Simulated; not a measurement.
Read the following structure.

```
CELL_PARAMETERS angstrom
9.86544 0.00000 0.00000
0.00000 9.86544 0.00000
0.00000 0.00000 3.12081
ATOMIC_POSITIONS crystal
O 0.04580 0.65780 0.00000
O 0.84220 0.54580 0.50000
O 0.95420 0.34220 0.00000
O 0.15780 0.45420 0.50000
K 0.50000 0.50000 0.50000
Ru 0.85020 0.66770 0.00000
Ru 0.83230 0.35020 0.50000
Ru 0.14980 0.33230 0.00000
Ru 0.16770 0.64980 0.50000
O 0.14780 0.19850 0.50000
O 0.30150 0.64780 0.00000
O 0.85220 0.80150 0.50000
O 0.69850 0.35220 0.00000
O 0.54580 0.15780 0.50000
O 0.34220 0.04580 0.00000
O 0.45420 0.84220 0.50000
O 0.65780 0.95420 0.00000
K 0.00000 0.00000 0.00000
Ru 0.35020 0.16770 0.50000
Ru 0.33230 0.85020 0.00000
Ru 0.64980 0.83230 0.50000
Ru 0.66770 0.14980 0.00000
O 0.64780 0.69850 0.00000
O 0.80150 0.14780 0.50000
O 0.35220 0.30150 0.00000
O 0.19850 0.85220 0.50000
```

**Say what kind of structure these coordinates give.**

Composition: KRu$_{4}$O$_{8}$. The atoms follow space group I4/m (No. 87); the Bravais lattice is body-centred tetragonal. The cell comprises 2 formula units: 2 K, 8 Ru, 16 O. Ru is linked to six O in a distorted octahedral arrangement at 1.93 to 2.04 Å. O takes two kinds of site: 8h with three Ru and one K (1.93 to 1.97 Å to Ru, 3.41 Å to K); 8h with three Ru and two K (2.02 to 2.04 Å to Ru, 2.90 Å to K). Some metal-metal contacts may not be counted. The bonds build a three-dimensional framework.

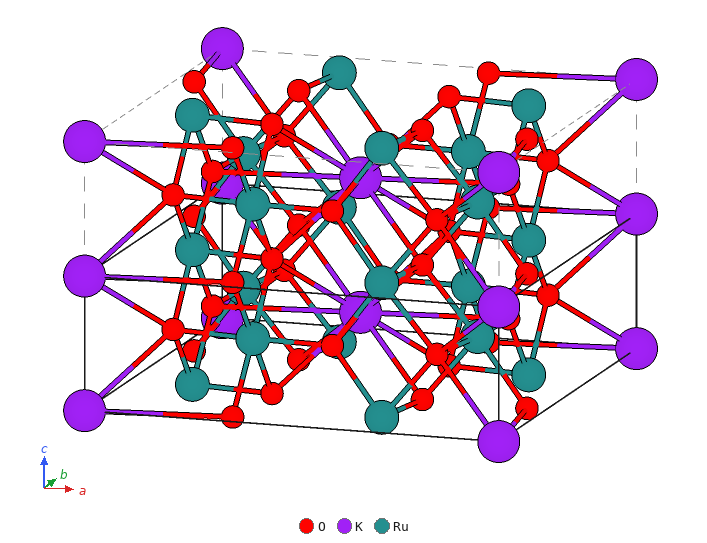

This ball-and-stick model is shown slightly off an axis. A block of 1×1×2 cells is shown, with one conventional unit cell in solid outline. Colours: potassium purple, ruthenium teal, oxygen red.

The model is a structure as deposited in the Crystallography Open Database, scaled to 99.4 % of the listed volume; its atoms and cell weren't optimised. It was the input of a calculation with the program.
